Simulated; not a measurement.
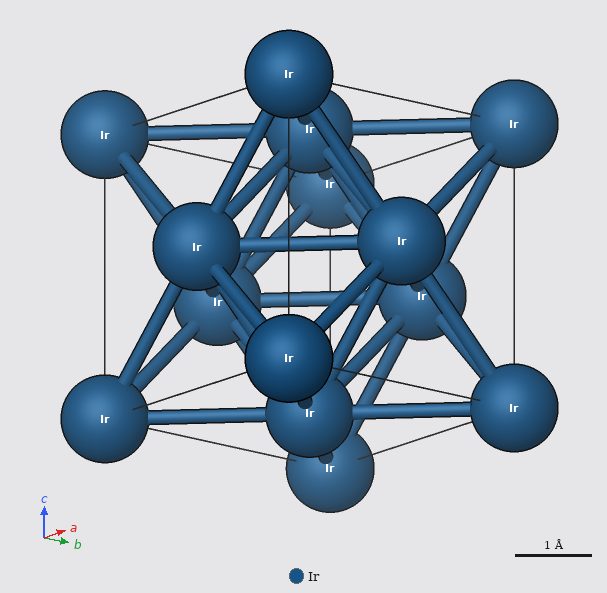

The figure gives a ball-and-stick picture of the atoms, viewed from a general direction. The drawn cell (a repeat of the simulation cell) is drawn as a box.

Edges and angles: a = 3.853 Å, b = 3.853 Å, c = 3.884 Å, α = 90.00°, β = 90.00°, γ = 90.63°.

Treated as bonds: Ir–Ir up to 3.03 Å (cut-off distances).

How many atoms make up the cell?

Answer. 4 (iridium), counting shared atoms by their share.

In how many dimensions do the bonds extend?

Answer. The bonds build a three-dimensional framework.

What is the undistorted parent?

Answer. Strictly the space group is Immm (No. 71, within 0.01 Å). It is a distorted form of a face-centred cubic structure, space group Fm-3m (No. 225) within 0.25 Å: face-centred cubic (Cu type).

It goes back to a structure listed in the Materials Project. It was relaxed with DFT PBE, scalar-relativistic, plane waves, PAW under a constraint or pressure on the cell, so some stress remains.

A run of the PBE cell relaxation behind this (2 atoms in its input) took 79 s on one thread of Arm Neoverse V2, with a peak memory of 0.66 GiB. Command: `dft run input.yaml --threads 1 --pin off --max-ram 2560MiB --backend cpu --events-out ev --progress --plain --runs-dir out`. The host was shared, and the program was a development build.
